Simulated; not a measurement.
**A series of single points on ZnCdS2**

System: ZnCdS2 (4 atoms in the cell).
Method: Kohn-Sham DFT of a periodic cell, PBE, built-in PAW, no spin polarisation.

The 5 runs differ only in the geometry, by an even scaling of the cell at fixed fractional positions. The structure derives from a Materials Project entry.

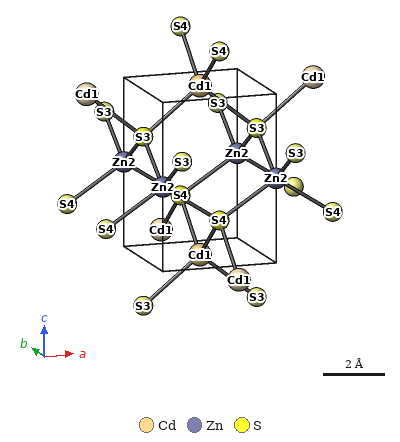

Figure 1. The structure of run 3 (ball-and-stick view of the cell of the calculation, seen slightly off an axis; neighbours outside the cell are drawn fainter; atoms are numbered from 1 in the order of the input).

### Input of run 3
```yaml
crystal:
  lattice:
    - [3.95435425, 0.0, 0.0]
    - [0.0, 3.95435425, 0.0]
    - [0.0, 0.0, 5.71911689]
  atoms:
    - { symbol: Cd, position: [0.5, 0.5, 0.0] }
    - { symbol: Zn, position: [0.0, 0.0, 0.5] }
    - { symbol: S, position: [0.0, 0.5, 0.72357906] }
    - { symbol: S, position: [0.5, 0.0, 0.27642094] }
hamiltonian:
  xc: pbe
  pseudopotentials: { kind: paw }
kpoints:
  mp_grid: { grid: [7, 7, 5] }
scf:
  occupations: { method: fermi_dirac, width: 0.05 }
output:
  forces: true
  stress: true
  eigenvalues: true
```

Command:
```bash
dft run input.yaml --threads 2 --pin off --max-ram 5120MiB --backend cpu --events-out ev --progress --plain --runs-dir out
```

Run 2 differs from it as follows:
```diff
-    - [3.95435425, 0.0, 0.0]
-    - [0.0, 3.95435425, 0.0]
-    - [0.0, 0.0, 5.71911689]
+    - [3.900910479, 0.0, 0.0]
+    - [0.0, 3.900910479, 0.0]
+    - [0.0, 0.0, 5.6418220515]
```

### Results, with one run withheld

```tsv
run	volume per atom (Å³)	free energy per atom, from the lowest run given (meV)	pressure (GPa)	gap on the mesh (eV)
1	21.016	35.40	6.45	1.62
2	21.463	?	?	?
3	22.357	2.70	1.62	1.43
4	22.804	0.00	0.33	1.37
5	23.699	4.50	−1.87	1.26
```

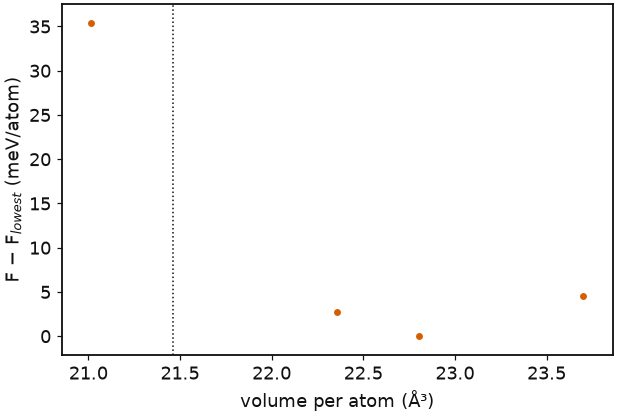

Figure 2. Free energy per atom of the runs given; the dotted line marks run 2.

What should run 2 give?

A quadratic polynomial in V^(−2/3) (the Birch–Murnaghan form), fitted to the 4 runs given, misses them by at most 0.03 meV per atom. With x = V^(−2/3) − 0.12572 Å⁻², it reads F = 1.9948 + 2362.5 x + 6.4612e+05 x² (meV per atom). At run 2 it gives 20.02 meV per atom, and the run itself gives 19.94. The slope of the fit gives a pressure −dF/dV of 4.65 GPa there, and the run prints 4.66 GPa. The fit has its minimum at 22.932 Å³ per atom, where V d²F/dV² gives 61.6 GPa. Cell shape and fractional positions are held, so this is the stiffness under even scaling; the relaxed bulk modulus wasn't computed. The gap on the mesh goes, without turning, from 1.62 eV in run 1 to 1.26 eV in run 5; run 2 has 1.55 eV. These are gaps of this functional on this mesh, which can miss the band edges; they aren't the measured gap.

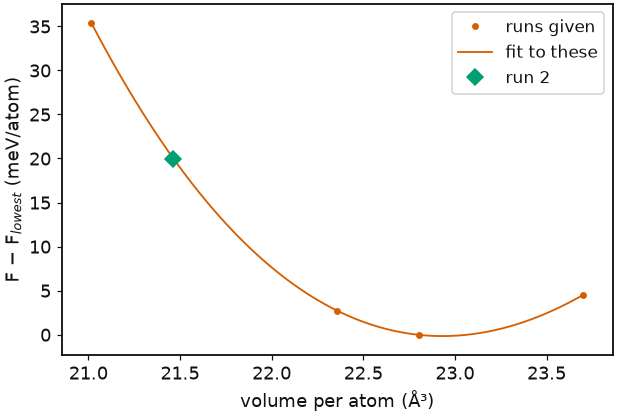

Figure 3. The fit and the withheld run.

### Output, shortened to warnings, some set-up lines, iterations and results (run 2)
```
Basis set: ecut = 420 eV, 1699 PW (Γ), exchange–correlation on 54×54×80 points (8 copies of the dense FFT grid, shifted against one another)
Symmetry: 8 space group operations
k-points: 30 of 245 (time reversal used)
Initial density: superposition of atomic densities (neutral atoms: chi_scale 0, normalization atom), corrected by the library's trained network
[...]
SCF iter   1: F=—  HF=-13380.413140 eV  |F-HF|=—  |Δ(HF+E_count)|=         —  Δρ=6.14e-4  dr2=3.49e-4  ethr=1.77e-3  ⟨swp⟩=5.9  Hψ=3396  notcnv=0
SCF iter   2: F=—  HF=-13380.414315 eV  |F-HF|=—  |Δ(HF+E_count)|=   1.17e-3  Δρ=4.09e-4  dr2=1.24e-4  ethr=7.94e-7  ⟨swp⟩=3.0  Hψ=1873  notcnv=0
SCF iter   3: F=—  HF=-13380.414372 eV  |F-HF|=—  |Δ(HF+E_count)|=   5.62e-5  Δρ=1.53e-4  dr2=2.22e-5  ethr=2.83e-7  ⟨swp⟩=2.0  Hψ=1111  notcnv=0
SCF iter   4: F=—  HF=-13380.414491 eV  |F-HF|=—  |Δ(HF+E_count)|=   1.20e-4  Δρ=7.91e-5  dr2=3.95e-6  ethr=5.04e-8  ⟨swp⟩=2.0  Hψ=1321  notcnv=0
SCF iter   5: F=—  HF=-13380.414491 eV  |F-HF|=—  |Δ(HF+E_count)|=   2.46e-7  Δρ=2.97e-5  dr2=7.08e-7  ethr=8.97e-9  ⟨swp⟩=2.0  Hψ=1105  notcnv=0
SCF iter   6: F=-13380.414492 eV  HF=-13380.414492 eV  |F-HF|=6.38e-8  |Δ(HF+E_count)|=   8.49e-7  Δρ=7.02e-6  dr2=7.14e-8  ethr=2.27e-10  ⟨swp⟩=6.1  Hψ=3737  notcnv=0
SCF 1 converged in 6 iterations: F = -13380.414492 eV  dr2 = 7.14e-8
SCF converged after 6 iterations
Free energy (F): -13380.414492 eV
Harris-Foulkes:  -13380.414492 eV  (|F-HF|=6.38e-8)
Internal energy: -13380.414492 eV  (E = F + TS)
E sigma→0 (E₀):  -13380.414492 eV
Fermi energy:    7.777888 eV
--- Per-component energies (eV) ---
  E_band       = -485.480253
  E_kinetic    = 851.998650
  E_local      = -6014.357242  (includes V_loc(G=0)·N_el)
  E_nonlocal   = 704.756028
  E_hartree    = 2684.501256
  E_xc         = -509.216124
  E_vxc        = -449.923440  (∫ρ·V_xc dr)
  E_paw        = -7111.983467  (= ΣΔE_a)
  E_vpaw       = -946.957988  (= ΣTr[D̂ρ^β])
  E_aug_tail   = -0.000334  (compensation charges beyond the density's cutoff)
  E_ewald      = -3986.113259
  E_smearing   = -0.000000  (= −TS)
  E_closure    = 0.000000  (closes the sum)
  Σ components = -13380.414492   (vs F -13380.414492, Δ=0.00e0)
--- Forces (eV/Å), atoms counted from 1 ---
  atom   1  Cd    -0.00000000     0.00000000     0.00000000
  atom   2  Zn     0.00000000     0.00000000     0.00000000
  atom   3  S      0.00000000     0.00000000     0.04253758
  atom   4  S      0.00000000     0.00000000    -0.04253758
  max |Σ_I F_I| component: 1.39e-17 eV/Å
--- Stress (GPa, compression-positive) ---
        4.676819       0.000000      -0.000000
        0.000000       4.676819       0.000000
       -0.000000       0.000000       4.633197
  P = ⅓ Tr σ = 4.6623 GPa (46.623 kbar)
```

Cost: 5 timed runs behind this (PBE single point; inputs of 4 atoms) needed 3.8 to 5.3 s of wall time each (median 4.9 s), on 2 threads of Intel Xeon at 2.7 GHz. The hosts were shared, and the program was a development build.
